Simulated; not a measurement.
**Single-point calculation of CO (part 2 of 2)**

CO (P2₁3, 8 atoms in the cell); DFT, PBE, plane waves, PAW, spin-polarised; cutoff 400 eV, 3×3×3 k-mesh, Methfessel–Paxton smearing of 0.2125 eV, collinear spins. The structure derives from an entry of the Crystallography Open Database.

Geometry of the input (Å; fractional positions):
```
5.6300  0.0000  0.0000
0.0000  5.6300  0.0000
0.0000  0.0000  5.6300
C  0.9580  0.9580  0.9580
C  0.5420  0.0420  0.4580
C  0.4580  0.5420  0.0420
C  0.0420  0.4580  0.5420
O  0.0670  0.0670  0.0670
O  0.4330  0.9330  0.5670
O  0.5670  0.4330  0.9330
O  0.9330  0.5670  0.4330
```

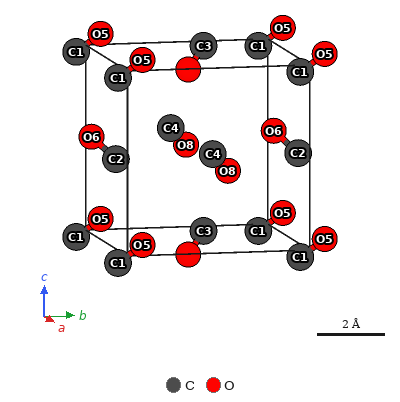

Fig. 1: The input geometry (ball-and-stick view of the cell of the calculation, seen slightly off an axis; atoms are numbered from 1 in the order of the input).

Output, continued
```
--- Per-component energies (eV) ---
  E_band       = -445.632915
  E_kinetic    = 1034.097848
  E_local      = -3253.955638  (includes V_loc(G=0)·N_el)
  E_nonlocal   = 319.225341
  E_hartree    = 1110.521308
  E_xc         = -472.036097
  E_vxc        = -592.736895  (∫ρ·V_xc dr)
  E_paw        = -1032.449208  (= ΣΔE_a)
  E_vpaw       = -173.316250  (= ΣTr[D̂ρ^β])
  E_aug_tail   = 0.010094  (compensation charges beyond the density's cutoff)
  E_ewald      = -970.464693
  E_smearing   = 0.000000  (= −TS)
  E_closure    = -0.000000  (closes the sum)
  Σ components = -3265.051045   (vs F -3265.051045, Δ=0.00e0)
--- Forces (eV/Å), atoms counted from 1 ---
  atom   1  C     -6.11350866    -6.11350875    -6.11350920
  atom   2  C      6.11350875     6.11350920    -6.11350866
  atom   3  C     -6.11350920     6.11350866     6.11350875
  atom   4  C      6.11350813    -6.11350813     6.11350813
  atom   5  O      6.11970286     6.11970288     6.11970282
  atom   6  O     -6.11970288    -6.11970282     6.11970286
  atom   7  O      6.11970282    -6.11970286    -6.11970288
  atom   8  O     -6.11970209     6.11970209    -6.11970209
  max |Σ_I F_I| component: 2.52e-7 eV/Å
--- Stress (GPa, compression-positive) ---
       14.023852       0.000000      -0.000000
        0.000000      14.023852       0.000000
       -0.000000       0.000000      14.023852
  P = ⅓ Tr σ = 14.0239 GPa (140.239 kbar)
--- Band table (eV; the first three rows and the last of 12) ---
  k-point 0 ↑: bands = ["-25.7960", "-25.7523", "-25.7523", "-25.7523", "-9.6832", "-9.6832", "-9.6832", "-9.5661", "-8.0825", "-8.0825", "-8.0825", "-7.9103", "-7.9103", "-7.7845", "-7.7845", "-7.7845", "-5.2715", "-4.1443", "-4.1443", "-4.1443", "2.5468", "2.5468", "2.5468", "3.3615", "3.3615", "3.3615", "3.7631", "3.7631", "6.0111", "8.0250", "8.0250", "8.0250", "9.2703", "9.2703", "9.2703", "10.4901", "10.4901"]
  k-point 1 ↑: bands = ["-25.7862", "-25.7661", "-25.7511", "-25.7494", "-9.6903", "-9.6841", "-9.6438", "-9.5907", "-8.1049", "-8.0786", "-8.0121", "-7.9261", "-7.8895", "-7.8546", "-7.8409", "-7.8072", "-4.9763", "-4.4491", "-4.1151", "-4.0847", "2.3545", "2.5088", "3.0987", "3.2096", "3.3826", "3.5266", "3.6489", "3.8361", "6.1507", "6.8465", "8.2518", "8.6751", "8.8331", "8.9032", "9.8698", "10.0270", "10.2365"]
  k-point 2 ↑: bands = ["-25.7790", "-25.7671", "-25.7549", "-25.7517", "-9.6882", "-9.6771", "-9.6438", "-9.6126", "-8.1074", "-8.1049", "-7.9905", "-7.9556", "-7.8939", "-7.8762", "-7.8204", "-7.7927", "-4.7718", "-4.4460", "-4.2348", "-4.1487", "2.4511", "2.6104", "3.0505", "3.2062", "3.4415", "3.4941", "3.6902", "3.8423", "6.2759", "6.6574", "7.8409", "8.0050", "9.1411", "9.4748", "9.6457", "10.0126", "10.3806"]
  k-point 5 ↓: bands = ["-25.7736", "-25.7659", "-25.7581", "-25.7549", "-9.6879", "-9.6756", "-9.6560", "-9.6346", "-8.1161", "-8.1027", "-8.0341", "-8.0260", "-7.8366", "-7.8240", "-7.7956", "-7.7707", "-4.6391", "-4.4293", "-4.3093", "-4.2398", "2.5888", "2.7452", "3.0431", "3.1973", "3.3713", "3.5031", "3.6361", "3.7770", "6.4693", "6.7229", "7.6461", "7.8100", "8.7089", "8.8348", "9.4047", "9.6720", "11.2816"]
```

File rho_z.tsv
```
# z_ang	rho[e/angstrom^3]	rho_spin[e/angstrom^3]
# format = dft-planar-average/11
# lattice	5.630000000	0.000000000	0.000000000
# lattice	0.000000000	5.630000000	0.000000000
# lattice	0.000000000	0.000000000	5.630000000
# sites	8
# site	6	5.393540000	5.393540000	5.393540000
# site	6	3.051460000	0.236460000	2.578540000
# site	6	2.578540000	3.051460000	0.236460000
# site	6	0.236460000	2.578540000	3.051460000
# site	8	0.377210000	0.377210000	0.377210000
# site	8	2.437790000	5.252790000	3.192210000
# site	8	3.192210000	2.437790000	5.252790000
# site	8	5.252790000	3.192210000	2.437790000
0.000000	4.131698e-1	3.281105e-9
0.140750	4.087646e-1	1.177374e-9
0.281500	3.916588e-1	-7.242757e-10
0.422250	3.545519e-1	9.298423e-11
0.563000	2.952919e-1	1.793729e-9
0.703750	2.209181e-1	1.679749e-9
0.844500	1.480206e-1	8.421959e-11
0.985250	9.338496e-2	-1.252504e-9
1.126000	6.024553e-2	-1.644509e-9
1.266750	4.312030e-2	-1.605391e-9
1.407500	3.787627e-2	-1.872756e-9
1.548250	4.312030e-2	-2.758071e-9
1.689000	6.024553e-2	-4.120778e-9
1.829750	9.338495e-2	-5.376878e-9
1.970500	1.480206e-1	-5.485290e-9
2.111250	2.209181e-1	-3.717118e-9
2.252000	2.952919e-1	-5.273523e-10
2.392750	3.545519e-1	3.201269e-9
2.533500	3.916588e-1	6.978496e-9
2.674250	4.087646e-1	9.586234e-9
2.815000	4.131698e-1	9.215928e-9
2.955750	4.087646e-1	6.276476e-9
3.096500	3.916588e-1	3.452988e-9
3.237250	3.545519e-1	1.865618e-9
3.378000	2.952919e-1	2.335429e-10
3.518750	2.209181e-1	-1.988155e-9
3.659500	1.480206e-1	-3.780171e-9
3.800250	9.338496e-2	-4.256064e-9
3.941000	6.024554e-2	-3.574301e-9
4.081750	4.312030e-2	-2.582686e-9
4.222500	3.787627e-2	-1.978500e-9
4.363250	4.312030e-2	-2.001062e-9
4.504000	6.024554e-2	-2.510124e-9
4.644750	9.338495e-2	-2.953630e-9
4.785500	1.480206e-1	-2.646564e-9
4.926250	2.209181e-1	-1.672398e-9
5.067000	2.952919e-1	-1.083328e-9
5.207750	3.545519e-1	-9.880875e-10
5.348500	3.916588e-1	2.417056e-10
5.489250	4.087646e-1	2.606103e-9
```

File v_z.tsv
```
# z_ang	v_es[eV]	v_tot_up[eV]	v_tot_dn[eV]
# format = dft-planar-average/11
# xc	pbe
# density_cutoff_ev	1600.0295112640943
# datasets	C=:simpson_from_first_knot:soft	O=:simpson_from_first_knot:soft
# lattice	5.630000000	0.000000000	0.000000000
# lattice	0.000000000	5.630000000	0.000000000
# lattice	0.000000000	0.000000000	5.630000000
# sites	8
# site	6	5.393540000	5.393540000	5.393540000
# site	6	3.051460000	0.236460000	2.578540000
# site	6	2.578540000	3.051460000	0.236460000
# site	6	0.236460000	2.578540000	3.051460000
# site	8	0.377210000	0.377210000	0.377210000
# site	8	2.437790000	5.252790000	3.192210000
# site	8	3.192210000	2.437790000	5.252790000
# site	8	5.252790000	3.192210000	2.437790000
0.000000	-3.310764e0	-1.132437e1	-1.132437e1
0.140750	-3.037675e0	-1.097521e1	-1.097521e1
0.281500	-2.280821e0	-9.984019e0	-9.984019e0
0.422250	-1.331965e0	-8.683173e0	-8.683173e0
0.563000	-2.290683e-1	-7.158613e0	-7.158613e0
0.703750	1.027322e0	-5.430379e0	-5.430379e0
0.844500	2.204741e0	-3.755734e0	-3.755733e0
0.985250	3.156629e0	-2.328639e0	-2.328639e0
1.126000	3.716570e0	-1.385939e0	-1.385939e0
1.266750	3.929747e0	-9.302617e-1	-9.302616e-1
1.407500	3.999462e0	-7.789151e-1	-7.789150e-1
1.548250	3.929746e0	-9.302617e-1	-9.302616e-1
1.689000	3.716570e0	-1.385939e0	-1.385939e0
1.829750	3.156629e0	-2.328639e0	-2.328639e0
1.970500	2.204741e0	-3.755734e0	-3.755734e0
2.111250	1.027322e0	-5.430380e0	-5.430379e0
2.252000	-2.290685e-1	-7.158613e0	-7.158613e0
2.392750	-1.331965e0	-8.683173e0	-8.683173e0
2.533500	-2.280821e0	-9.984019e0	-9.984019e0
2.674250	-3.037676e0	-1.097521e1	-1.097521e1
2.815000	-3.310764e0	-1.132437e1	-1.132437e1
2.955750	-3.037676e0	-1.097521e1	-1.097521e1
3.096500	-2.280821e0	-9.984019e0	-9.984019e0
3.237250	-1.331965e0	-8.683174e0	-8.683173e0
3.378000	-2.290685e-1	-7.158613e0	-7.158613e0
3.518750	1.027322e0	-5.430380e0	-5.430380e0
3.659500	2.204741e0	-3.755734e0	-3.755734e0
3.800250	3.156629e0	-2.328639e0	-2.328639e0
3.941000	3.716570e0	-1.385939e0	-1.385939e0
4.081750	3.929747e0	-9.302618e-1	-9.302618e-1
4.222500	3.999462e0	-7.789152e-1	-7.789153e-1
4.363250	3.929747e0	-9.302618e-1	-9.302618e-1
4.504000	3.716570e0	-1.385939e0	-1.385939e0
4.644750	3.156629e0	-2.328639e0	-2.328639e0
4.785500	2.204741e0	-3.755734e0	-3.755734e0
4.926250	1.027322e0	-5.430380e0	-5.430379e0
5.067000	-2.290683e-1	-7.158613e0	-7.158613e0
5.207750	-1.331965e0	-8.683173e0	-8.683173e0
5.348500	-2.280821e0	-9.984019e0	-9.984019e0
5.489250	-3.037675e0	-1.097521e1	-1.097521e1
```

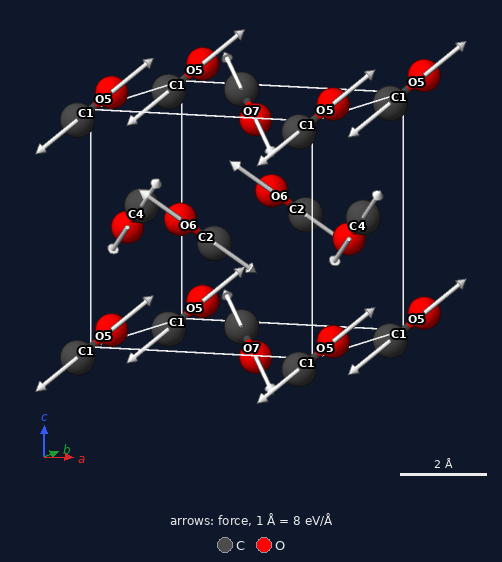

Fig. 2: Forces on the atoms as white arrows (ball-and-stick view of the cell of the calculation, seen slightly off an axis; atoms are numbered from 1 in the order of the input). The largest act on all 4 O atoms (10.60 eV/Å); all 4 C atoms (10.59 eV/Å). The geometry is not a stationary point of this energy.

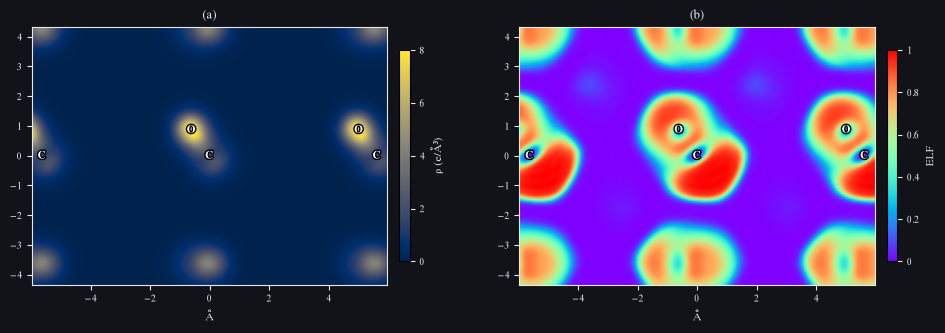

Fig. 3: (a) valence pseudo-density; (b) ELF on the (101) plane of the conventional cell. Atoms in the plane: C and O. C–O (1.06 Å): ρ at the midpoint is about 4.9 e/Å³; the ELF peaks at about 0.85 between the atoms (inside overlapping PAW spheres, so only a guide); a multiple bond by its length, whose ELF region spreads away from the axis. The density dies away to nearly zero in the voids. In a PAW calculation such maps are meaningful between the atoms, not at the nuclei.

The run behind this (8 atoms in its input) took 12 s (wall time) on one thread of Arm Neoverse V2. Launch command: `dft run input.yaml --threads 1 --pin off --max-ram 2560MiB --backend cpu --events-out ev --progress --plain --runs-dir out`. The host was shared, so the time is rough. The program was a development build.
